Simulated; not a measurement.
**Run report: Zr8PS14, nudged elastic band (part 1 of 2)**

- system: Zr8PS14 (defect cell, 23 atoms in the cell)
- method: DFT PBE, scalar-relativistic, plane waves, PAW, no spin polarisation

The structure derives from a Materials Project entry. It belongs to a series of runs on one base structure; here: climbing-image band for the jump of P by 3.42 A. Figures and captions count atoms from 1; the log counts them from 0 in places.

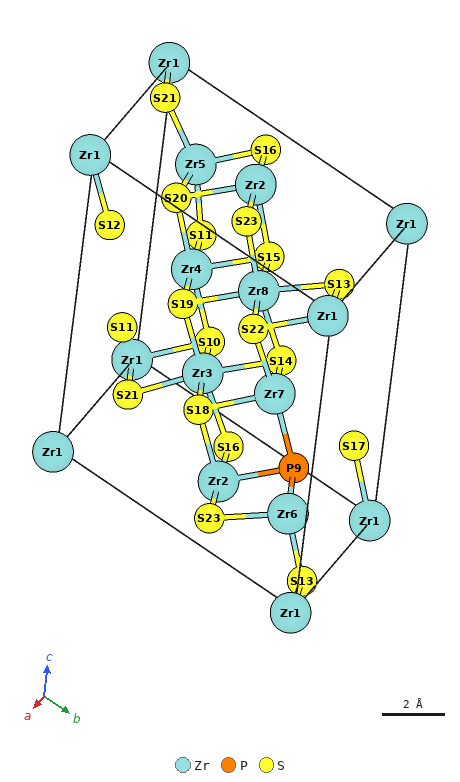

The starting structure (ball-and-stick view of the cell of the calculation, seen slightly off an axis; atoms are numbered from 1 in the order of the input). An atom can appear more than once, as a periodic image.

### Input
```yaml
crystal:
  lattice:
    - [5.5278124674, -3.1914840161, 6.7579086874]
    - [5.5278124674, -3.1914840161, -6.7579086874]
    - [-1.8426041558, 9.5744520483, 0.0]
  atoms:
    - { symbol: Zr, position: [0.0080210842, -0.0121988525, -0.0150247704] }
    - { symbol: Zr, position: [0.5234886461, 0.5173896191, 0.0216385807] }
    - { symbol: Zr, position: [0.3773846877, 0.3652241439, 0.2583426307] }
    - { symbol: Zr, position: [0.2505186922, 0.2389825512, 0.5006704962] }
    - { symbol: Zr, position: [0.1423261138, 0.1754132434, 0.7857704965] }
    - { symbol: Zr, position: [0.851997255, 0.8884433263, 0.2165784283] }
    - { symbol: Zr, position: [0.7093722913, 0.7415396487, 0.4965668297] }
    - { symbol: Zr, position: [0.6198286533, 0.6063863746, 0.7417498144] }
    - { symbol: P, position: [0.6148206751, 0.8266755187, 0.2636676504] }
    - { symbol: S, position: [0.1022986241, 0.3052422918, 0.246064385] }
    - { symbol: S, position: [0.9772183422, 0.1873913351, 0.5028859074] }
    - { symbol: S, position: [0.860362659, 0.0586696282, 0.74154385] }
    - { symbol: S, position: [0.7186639638, 0.9410141771, -0.0230870505] }
    - { symbol: S, position: [0.454234011, 0.68368814, 0.497799394] }
    - { symbol: S, position: [0.3551334135, 0.5607307444, 0.7497839365] }
    - { symbol: S, position: [0.2361241215, 0.463872941, 0.0209152285] }
    - { symbol: S, position: [0.1402154095, 0.9251097431, 0.2442366324] }
    - { symbol: S, position: [0.6539740126, 0.4387450692, 0.2614564294] }
    - { symbol: S, position: [0.5237047076, 0.292671391, 0.4983324925] }
    - { symbol: S, position: [0.3956326081, 0.1818842729, 0.7556898511] }
    - { symbol: S, position: [0.278987447, 0.0594653951, -0.0095715197] }
    - { symbol: S, position: [0.8949928866, 0.6756618801, 0.7366777442] }
    - { symbol: S, position: [0.7868748427, 0.5684889365, 0.0073125629] }
basis:
  ecutwfc: 420
  xc_grid: 2
kpoints:
  mp_grid: { grid: [2, 2, 2], shift: [0.5, 0.5, 0.5] }
hamiltonian:
  xc: pbe
scf:
  occupations: { method: gaussian, width: 0.02 }
output:
  forces: true
neb:
  images: 3
  f_tol: 0.05
  max_iterations: 70
  order_check: false
  final_atoms:
    - { symbol: Zr, position: [0.0056618214, 0.018356701, 0.0083482303] }
    - { symbol: Zr, position: [0.4825509662, 0.4496508498, -0.0357056265] }
    - { symbol: Zr, position: [0.3741844573, 0.3864189442, 0.2494144035] }
    - { symbol: Zr, position: [0.2475195789, 0.2601487326, 0.4917712096] }
    - { symbol: Zr, position: [0.1011636229, 0.1076204411, 0.7280789863] }
    - { symbol: Zr, position: [0.9156470402, 0.8832440721, 0.2531266387] }
    - { symbol: Zr, position: [0.7730402845, 0.7365962259, 0.5335954698] }
    - { symbol: Zr, position: [0.6175500505, 0.6367253498, 0.7651382042] }
    - { symbol: P, position: [1.0100049913, 0.7984831209, 0.4862007194] }
    - { symbol: S, position: [0.1008834816, 0.3320984531, 0.251313313] }
    - { symbol: S, position: [0.970786736, 0.1860591261, 0.48810268] }
    - { symbol: S, position: [0.8380964823, 0.0563597772, 0.7428808834] }
    - { symbol: S, position: [0.7300959073, 0.948930166, 0.0129012822] }
    - { symbol: S, position: [0.4850229565, 0.7000510921, 0.5064384303] }
    - { symbol: S, position: [0.3462959082, 0.5658048362, 0.7598482463] }
    - { symbol: S, position: [0.2293393469, 0.4436642969, -0.0054240685] }
    - { symbol: S, position: [0.1709997258, 0.9415139579, 0.2522872925] }
    - { symbol: S, position: [0.647501314, 0.437679132, 0.2471917963] }
    - { symbol: S, position: [0.5224225962, 0.3195363321, 0.5036288394] }
    - { symbol: S, position: [0.3884431364, 0.1611806174, 0.7289596673] }
    - { symbol: S, position: [0.2700405365, 0.0646602008, 0.0001516357] }
    - { symbol: S, position: [0.9067318858, 0.6837109549, 0.7730175984] }
    - { symbol: S, position: [0.7648420253, 0.5660151011, 0.0087341683] }
```

Machine: 4 threads of Intel Xeon (Granite Rapids), 32 GiB of memory available, shared host.

Launched with:
```bash
dft run input.yaml --threads 4 --pin off --max-ram 10240MiB --backend cpu --events-out ev --progress --plain --runs-dir out
```

### What the program printed
```
Warning: neb: disabling space-group detection — the band's intermediate images generally break the endpoint symmetry, so no spatial operation reduces the k-mesh or symmetrises the density, except that a semilocal band can use its path's symmetry ahead of convergence; time reversal is kept, so that k and −k are solved as one point where they differ and the mesh holds both, and exact exchange and, on two spinor components, a DFT+U term hold to it where the run has them: on two components no moment then forms, and a state that bears one, which a typed moment (crystal.atoms[].spin; refused beside efield: under a hybrid functional) reaches, can lie lower, under hf by electronvolts; crystal.symmetry.detect: false (a key that needs symmetry detection or time reversal refuses this as the deck is read) with time_reversal: false beside it drops time reversal too
Engine: dft, x86_64-unknown-linux-gnu
Pseudopotentials: kind: paw
Pseudopotential: Zr, paw, valence charge 12, recommended cutoff 420 eV (normal), Zr.paw
Pseudopotential: P, paw, valence charge 5, recommended cutoff 420 eV (normal), P.paw
Pseudopotential: S, paw, valence charge 6, recommended cutoff 420 eV (normal), S.paw
Functional definition: PBE
  parameter kappa = 0.804
  parameter beta = 0.06672455060314922
  exchange = pbe_x(kappa = kappa, mu = beta*pi^2/3)
  correlation = pbe_c(beta = beta)
parallel-image band execution: 3 concurrent image workers
NEB image 0
Crystal: 23 atoms, lattice volume = 635.853 Å³
Basis set: ecut = 420 eV, 12415 PW (Γ), exchange–correlation on 128×128×144 points (8 copies of the dense FFT grid, shifted against one another)
Bands: 116, of which v1, the nominal top of the filled ones, is band 93 counted from 1 (92 counted from 0)
Symmetry: 1 space group operations
k-points: 4 of 8 (time reversal used)
Non-local potential: Zr, projectors of the file, l = 0: 3, l = 1: 2, l = 2: 2, l = 3: 2
Non-local potential: P, projectors of the file, l = 0: 2, l = 1: 2, l = 2: 2
Non-local potential: S, projectors of the file, l = 0: 2, l = 1: 2, l = 2: 2
PAW form: soft (Blöchl's): semilocal exchange-correlation on the pseudo side does not see the compensation charge
PAW one-centre angular grid: Zr, 590 points (default); XC on 64 Gauss nodes
PAW one-centre angular grid: P, 110 points (default); XC on 64 Gauss nodes
PAW one-centre angular grid: S, 110 points (default); XC on 64 Gauss nodes
Initial density: superposition of atomic densities (neutral atoms: chi_scale 0, normalization atom), corrected by the library's trained network
Initial wavefunctions: pseudopotential atomic-orbital guess
Functional: x = pbe(κ = 0.804, μ = 0.2195149727645171), c = pbe(β = 0.06672455060314922)
SCF iter   1: F=—  HF=-46888.439186 eV  |F-HF|=—  |Δ(HF+E_count)|=         —  Δρ=3.14e-3  dr2=8.48e-2  ethr=1.77e-3  ⟨swp⟩=7.0  Hψ=1907  notcnv=0  defer=33
preconditioner: auto → LDOS  [insulator: Δε(μ)=0.056 eV  Ē_g=7.094 eV  σ=0.020 eV  W_gap=0.95  n_scr=120 (ndim 8)  ℏωp=16.2 eV  f_vac=0.162  D(μ)=4.68/eV (n_scr^D=14)  ε∞_Penn≈6.2  β→1.0]
SCF iter   2: F=—  HF=-46888.434227 eV  |F-HF|=—  |Δ(HF+E_count)|=   4.96e-3  Δρ=1.58e-3  dr2=2.55e-2  ethr=4.58e-5  ⟨swp⟩=3.0  Hψ=969  notcnv=0  defer=62
SCF iter   3: F=—  HF=-46888.429022 eV  |F-HF|=—  |Δ(HF+E_count)|=   5.21e-3  Δρ=6.15e-4  dr2=4.75e-3  ethr=1.38e-5  ⟨swp⟩=2.0  Hψ=676  notcnv=0  defer=62
SCF iter   4: F=—  HF=-46888.428217 eV  |F-HF|=—  |Δ(HF+E_count)|=   8.05e-4  Δρ=2.16e-4  dr2=5.32e-4  ethr=2.57e-6  ⟨swp⟩=2.0  Hψ=600  notcnv=0  defer=62
SCF iter   5: F=—  HF=-46888.428149 eV  |F-HF|=—  |Δ(HF+E_count)|=   6.78e-5  Δρ=7.75e-5  dr2=9.64e-5  ethr=2.88e-7  ⟨swp⟩=3.0  Hψ=602  notcnv=0  defer=62
SCF iter   6: F=—  HF=-46888.428667 eV  |F-HF|=—  |Δ(HF+E_count)|=   5.18e-4  Δρ=2.45e-5  dr2=6.53e-6  ethr=5.21e-8  ⟨swp⟩=2.0  Hψ=588  notcnv=0  defer=62
SCF iter   7: F=—  HF=-46888.428668 eV  |F-HF|=—  |Δ(HF+E_count)|=   4.36e-7  Δρ=6.94e-6  dr2=4.64e-7  ethr=3.53e-9  ⟨swp⟩=2.2  Hψ=649  notcnv=0  defer=62
SCF iter   8: F=-46888.428668 eV  HF=-46888.428668 eV  |F-HF|=1.41e-8  |Δ(HF+E_count)|=   6.28e-8  Δρ=2.53e-6  dr2=6.20e-8  ethr=5.41e-11  ⟨swp⟩=5.0  Hψ=1495  notcnv=0
SCF 1 converged in 8 iterations: F = -46888.428668 eV  dr2 = 6.20e-8
  greatest PAW one-centre occupation: 0.996 electrons in one spin orbital (limit 2), on the Zr atom at site 4 (counted from 0), in its partial waves of l = 0
NSCF: frozen V_eff on 4 k-points
NEB image 4
SCF iter   1: F=—  HF=-46888.439409 eV  |F-HF|=—  |Δ(HF+E_count)|=         —  Δρ=3.14e-3  dr2=8.46e-2  ethr=1.77e-3  ⟨swp⟩=7.0  Hψ=1905  notcnv=0  defer=30
preconditioner: auto → LDOS  [insulator: Δε(μ)=0.056 eV  Ē_g=7.094 eV  σ=0.020 eV  W_gap=0.95  n_scr=120 (ndim 8)  ℏωp=16.2 eV  f_vac=0.162  D(μ)=4.92/eV (n_scr^D=14)  ε∞_Penn≈6.2  β→1.0]
SCF iter   2: F=—  HF=-46888.434391 eV  |F-HF|=—  |Δ(HF+E_count)|=   5.02e-3  Δρ=1.58e-3  dr2=2.53e-2  ethr=4.57e-5  ⟨swp⟩=3.0  Hψ=968  notcnv=0  defer=62
SCF iter   3: F=—  HF=-46888.429269 eV  |F-HF|=—  |Δ(HF+E_count)|=   5.12e-3  Δρ=6.18e-4  dr2=4.79e-3  ethr=1.37e-5  ⟨swp⟩=2.0  Hψ=676  notcnv=0  defer=62
SCF iter   4: F=—  HF=-46888.428474 eV  |F-HF|=—  |Δ(HF+E_count)|=   7.96e-4  Δρ=2.20e-4  dr2=5.53e-4  ethr=2.59e-6  ⟨swp⟩=2.0  Hψ=600  notcnv=0  defer=62
SCF iter   5: F=—  HF=-46888.428396 eV  |F-HF|=—  |Δ(HF+E_count)|=   7.79e-5  Δρ=7.87e-5  dr2=9.98e-5  ethr=2.99e-7  ⟨swp⟩=3.0  Hψ=602  notcnv=0  defer=62
SCF iter   6: F=—  HF=-46888.428894 eV  |F-HF|=—  |Δ(HF+E_count)|=   4.98e-4  Δρ=2.49e-5  dr2=7.01e-6  ethr=5.40e-8  ⟨swp⟩=2.0  Hψ=588  notcnv=0  defer=62
SCF iter   7: F=—  HF=-46888.428894 eV  |F-HF|=—  |Δ(HF+E_count)|=   3.72e-7  Δρ=7.07e-6  dr2=4.79e-7  ethr=3.79e-9  ⟨swp⟩=2.2  Hψ=649  notcnv=0  defer=62
SCF iter   8: F=-46888.428894 eV  HF=-46888.428894 eV  |F-HF|=1.71e-8  |Δ(HF+E_count)|=   6.96e-8  Δρ=2.61e-6  dr2=6.71e-8  ethr=5.41e-11  ⟨swp⟩=5.0  Hψ=1503  notcnv=0
SCF 2 converged in 8 iterations: F = -46888.428894 eV  dr2 = 6.71e-8
[... from here on the iterations of each SCF are left out, up to the last one ...]
NSCF: frozen V_eff on 4 k-points
NEB end point (image 0): max|allowed force component| = 1.577e-2 eV/Å (the criterion of neb.relax_end_points is 1.000e-2)
NEB end point (image 4): max|allowed force component| = 9.069e-3 eV/Å (the criterion of neb.relax_end_points is 1.000e-2)
NEB image 1
preconditioner: auto → LDOS  [insulator: Δε(μ)=0.053 eV  Ē_g=7.095 eV  σ=0.020 eV  W_gap=0.94  n_scr=120 (ndim 8)  ℏωp=16.2 eV  f_vac=0.172  D(μ)=6.31/eV (n_scr^D=22)  ε∞_Penn≈6.2  β→1.0]
SCF 3 converged in 10 iterations: F = -46886.666573 eV  dr2 = 1.67e-8
NEB image 2
preconditioner: auto → LDOS  [metal: Δε(μ)=0.019 eV  Ē_g=7.076 eV  σ=0.020 eV  W_gap=0.49  n_scr=120 (ndim 8)  ℏωp=16.2 eV  f_vac=0.175  D(μ)=26.70/eV (n_scr^D=222)  β→1.0]
SCF 4 converged in 14 iterations: F = -46884.508260 eV  dr2 = 4.45e-8
NEB image 3
preconditioner: auto → LDOS  [insulator: Δε(μ)=0.052 eV  Ē_g=7.096 eV  σ=0.020 eV  W_gap=0.93  n_scr=120 (ndim 8)  ℏωp=16.2 eV  f_vac=0.172  D(μ)=6.46/eV (n_scr^D=26)  ε∞_Penn≈6.2  β→1.0]
SCF 5 converged in 10 iterations: F = -46886.664057 eV  dr2 = 1.85e-8
NEB iter   1: max|band force component| = 7.033e0 eV/Å  barrier→ = 3.9204 eV  barrier← = 3.9206 eV  Δτ_max = 0.2000 Å  (50 SCF iters)
NEB image 1
Initial density: handed on by an earlier stage of this run
Initial wavefunctions: those handed on with the density
preconditioner: auto → LDOS  [metal: Δε(μ)=0.016 eV  Ē_g=7.096 eV  σ=0.020 eV  W_gap=0.44  n_scr=120 (ndim 8)  ℏωp=16.2 eV  f_vac=0.165  D(μ)=27.69/eV (n_scr^D=240)  β→1.0]
SCF 6 converged in 13 iterations: F = -46887.651269 eV  dr2 = 7.62e-8
NEB image 2
preconditioner: auto → LDOS  [metal: Δε(μ)=0.011 eV  Ē_g=7.097 eV  σ=0.020 eV  W_gap=0.31  n_scr=120 (ndim 8)  ℏωp=16.2 eV  f_vac=0.166  D(μ)=45.12/eV (n_scr^D=500)  β→1.0]
SCF 7 converged in 13 iterations: F = -46886.593885 eV  dr2 = 2.80e-8
NEB image 3
preconditioner: auto → LDOS  [metal: Δε(μ)=0.017 eV  Ē_g=7.095 eV  σ=0.020 eV  W_gap=0.44  n_scr=120 (ndim 8)  ℏωp=16.2 eV  f_vac=0.165  D(μ)=27.61/eV (n_scr^D=240)  β→1.0]
SCF 8 converged in 13 iterations: F = -46887.647438 eV  dr2 = 7.96e-8
NEB iter   2: max|band force component| = 1.544e0 eV/Å  barrier→ = 1.8348 eV  barrier← = 1.8350 eV  Δτ_max = 0.1523 Å  (39 SCF iters)
[... from here on the SCF iterations and repeated set-up lines of each step are left out, up to the last step ...]
NEB image 1
SCF 9 converged in 10 iterations: F = -46887.837451 eV  dr2 = 2.52e-8
NEB image 2
SCF 10 converged in 12 iterations: F = -46886.874970 eV  dr2 = 3.65e-8
NEB image 3
SCF 11 converged in 10 iterations: F = -46887.834630 eV  dr2 = 2.80e-8
NEB iter   3: max|band force component| = 7.061e-1 eV/Å  barrier→ = 1.5537 eV  barrier← = 1.5539 eV  Δτ_max = 0.0515 Å  (32 SCF iters)
NEB image 1
SCF 12 converged in 8 iterations: F = -46887.878478 eV  dr2 = 3.59e-8
NEB image 2
SCF 13 converged in 8 iterations: F = -46886.945356 eV  dr2 = 1.61e-8
NEB image 3
SCF 14 converged in 8 iterations: F = -46887.875773 eV  dr2 = 4.09e-8
NEB iter   4: max|band force component| = 1.758e-1 eV/Å  barrier→ = 1.4833 eV  barrier← = 1.4835 eV  CI = image 2  Δτ_max = 0.0272 Å  (24 SCF iters)
NEB image 1
SCF 15 converged in 7 iterations: F = -46887.896458 eV  dr2 = 2.70e-8
NEB image 2
SCF 16 converged in 7 iterations: F = -46886.961157 eV  dr2 = 3.45e-8
NEB image 3
SCF 17 converged in 7 iterations: F = -46887.892290 eV  dr2 = 2.37e-8
NEB iter   5: max|band force component| = 1.051e-1 eV/Å  barrier→ = 1.4675 eV  barrier← = 1.4677 eV  CI = image 2  Δτ_max = 0.0353 Å  (21 SCF iters)
NEB image 1
SCF 18 converged in 6 iterations: F = -46887.900590 eV  dr2 = 3.03e-8
NEB image 2
SCF 19 converged in 7 iterations: F = -46886.968477 eV  dr2 = 3.24e-8
NEB image 3
SCF 20 converged in 6 iterations: F = -46887.895585 eV  dr2 = 3.40e-8
NEB iter   6: max|band force component| = 5.216e-2 eV/Å  barrier→ = 1.4602 eV  barrier← = 1.4604 eV  CI = image 2  Δτ_max = 0.0155 Å  (19 SCF iters)
NEB image 1
preconditioner: auto → LDOS  [insulator: Δε(μ)=0.062 eV  Ē_g=7.125 eV  σ=0.020 eV  W_gap=0.97  n_scr=120 (ndim 8)  ℏωp=16.2 eV  f_vac=0.167  D(μ)=2.70/eV (n_scr^D=10)  ε∞_Penn≈6.2  β→1.0]
SCF 21 converged in 6 iterations: F = -46887.899580 eV  dr2 = 8.50e-8
NEB image 2
preconditioner: auto → LDOS  [insulator: Δε(μ)=0.060 eV  Ē_g=7.098 eV  σ=0.020 eV  W_gap=0.97  n_scr=120 (ndim 8)  ℏωp=16.2 eV  f_vac=0.166  D(μ)=3.37/eV (n_scr^D=12)  ε∞_Penn≈6.2  β→1.0]
SCF 22 converged in 6 iterations: F = -46886.969891 eV  dr2 = 4.84e-8
NEB image 3
iter 1 solved again at ethr=1.45e-6 eV; its pass at ethr=3.10e-3 eV (dr2=2.67e-3 eV) is discarded
SCF iter   1: F=—  HF=-46887.894381 eV  |F-HF|=—  |Δ(HF+E_count)|=         —  Δρ=6.60e-4  dr2=2.73e-3  ethr=1.45e-6  ⟨swp⟩=3.8  Hψ=1637  notcnv=0
preconditioner: auto → LDOS  [insulator: Δε(μ)=0.061 eV  Ē_g=7.126 eV  σ=0.020 eV  W_gap=0.97  n_scr=120 (ndim 8)  ℏωp=16.2 eV  f_vac=0.167  D(μ)=2.73/eV (n_scr^D=10)  ε∞_Penn≈6.2  β→1.0]
SCF iter   2: F=—  HF=-46887.894736 eV  |F-HF|=—  |Δ(HF+E_count)|=   3.56e-4  Δρ=4.15e-4  dr2=3.02e-3  ethr=1.45e-6  ⟨swp⟩=2.2  Hψ=891  notcnv=0
SCF iter   3: F=—  HF=-46887.893912 eV  |F-HF|=—  |Δ(HF+E_count)|=   8.25e-4  Δρ=8.56e-5  dr2=6.28e-5  ethr=1.45e-6  ⟨swp⟩=2.8  Hψ=895  notcnv=0
SCF iter   4: F=—  HF=-46887.894438 eV  |F-HF|=—  |Δ(HF+E_count)|=   5.27e-4  Δρ=2.33e-5  dr2=6.66e-6  ethr=3.39e-8  ⟨swp⟩=3.8  Hψ=934  notcnv=0
SCF iter   5: F=—  HF=-46887.894438 eV  |F-HF|=—  |Δ(HF+E_count)|=   6.25e-7  Δρ=6.98e-6  dr2=5.51e-7  ethr=3.60e-9  ⟨swp⟩=2.8  Hψ=677  notcnv=0
SCF iter   6: F=-46887.894438 eV  HF=-46887.894438 eV  |F-HF|=3.07e-8  |Δ(HF+E_count)|=   1.70e-7  Δρ=2.76e-6  dr2=8.16e-8  ethr=5.41e-11  ⟨swp⟩=6.0  Hψ=1668  notcnv=0
SCF 23 converged in 6 iterations: F = -46887.894438 eV  dr2 = 8.16e-8
NEB image 1
NSCF: frozen V_eff on 4 k-points
NEB image 3
NSCF: frozen V_eff on 4 k-points
NEB image 2
NSCF: frozen V_eff on 4 k-points
the band table was solved once a step of the walk had ended and its energy, with any forces and stress, was formed, with the checks that follow a solve (2060 applications of the Hamiltonian). They found nothing against the state; the energy, forces and stress were not computed again (output.eigenvalues in the input reference)
NEB iter   7: max|band force component| = 2.467e-2 eV/Å  barrier→ = 1.4588 eV  barrier← = 1.4590 eV  CI = image 2  Δτ_max = 0.0000 Å  (18 SCF iters)
```

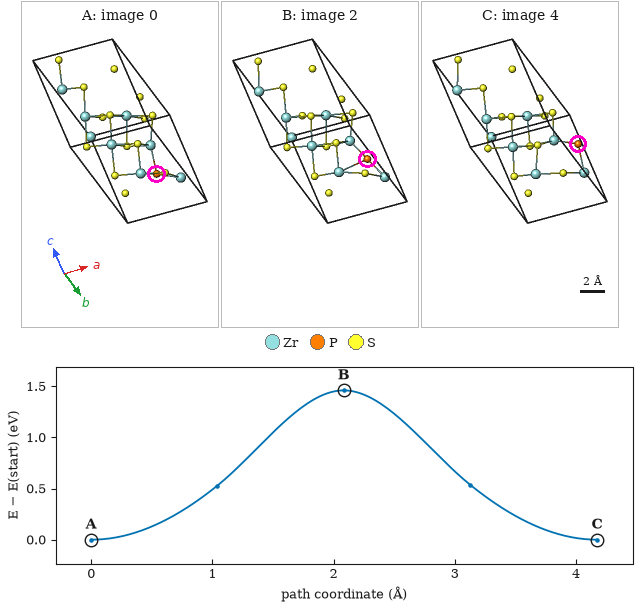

Images of the last band (counted from 0; ball-and-stick, reduced simulation cell, seen at an oblique angle), with the moving atom and its periodic copies ringed, above the energy along the path; the line is a cubic interpolation that uses the forces. The highest image is number 2, 1.459 eV above the start and 1.459 eV above the end (the climbing image); start and end have the same energy. The path is 4.17 Å long, and P9 moves most (3.42 Å). The band converged in 7 iterations.

```
SCF converged after 6 iterations
Free energy (F): -46886.969891 eV
Harris-Foulkes:  -46886.969891 eV  (|F-HF|=7.14e-9)
Internal energy: -46886.969151 eV  (E = F + TS)
E sigma→0 (E₀):  -46886.969521 eV
Entropy (-TS):   -0.000740 eV (-0.032 meV/atom)
Fermi energy:    5.990492 eV
--- Per-component energies (eV) ---
  E_band       = -1710.553042
  E_kinetic    = 4228.872846
  E_local      = -14010.944276  (includes V_loc(G=0)·N_el)
  E_nonlocal   = 1060.089936
  E_hartree    = 5270.948077
  E_xc         = -2718.641191
  E_vxc        = -2816.668061  (∫ρ·V_xc dr)
  E_paw        = -32601.417434  (= ΣΔE_a)
  E_vpaw       = -713.792689  (= ΣTr[D̂ρ^β])
  E_aug_tail   = 0.000215  (compensation charges beyond the density's cutoff)
  E_ewald      = -8115.877325
  E_smearing   = -0.000740  (= −TS)
  E_closure    = -0.000000  (closes the sum)
  Σ components = -46886.969891   (vs F -46886.969891, Δ=0.00e0)
--- Forces (eV/Å), atoms counted from 1 ---
  atom   1  Zr     0.00463925    -0.00371392     0.00297666
  atom   2  Zr     0.00102820    -0.02403320    -0.00959296
  atom   3  Zr    -0.02169074     0.00446557    -0.01740154
  atom   4  Zr     0.02146286    -0.00505989     0.01815791
  atom   5  Zr    -0.00577034     0.02091701     0.00906032
  atom   6  Zr    -0.01510017     0.02295041     0.01760510
  atom   7  Zr     0.01327204    -0.02459003    -0.01699649
  atom   8  Zr    -0.00589233     0.00442799    -0.00187185
  atom   9  P      0.00059559     0.00101418    -0.00092013
  atom  10  S      0.00334501     0.00016912     0.00294562
  atom  11  S      0.00988116    -0.01306476    -0.00006748
  atom  12  S     -0.00784561     0.00524135     0.00492539
  atom  13  S     -0.00061312    -0.01099951     0.00053066
  atom  14  S     -0.00124666    -0.00615916     0.00156839
  atom  15  S     -0.00811746     0.00251727     0.00455666
  atom  16  S     -0.00906304     0.00810017    -0.00350934
  atom  17  S      0.00130207     0.00595929    -0.00136095
  atom  18  S     -0.00630019     0.01176473    -0.00092128
  atom  19  S     -0.00293576     0.00023125    -0.00263613
  atom  20  S      0.01142263    -0.00759914     0.00326460
  atom  21  S      0.00809424    -0.00160826    -0.00426440
  atom  22  S      0.00081638     0.01091444    -0.00015484
  atom  23  S      0.00871865    -0.00184756    -0.00589444
  max |Σ_I F_I| component: 2.65e-6 eV/Å
--- Band table (eV) ---
```

Cost: the PBE path search behind this (23 atoms in its input) needed 2.6 min (wall time) on 4 threads of Intel Xeon 6975P-C (Granite Rapids). The machine was shared with other jobs. The program was a development build.
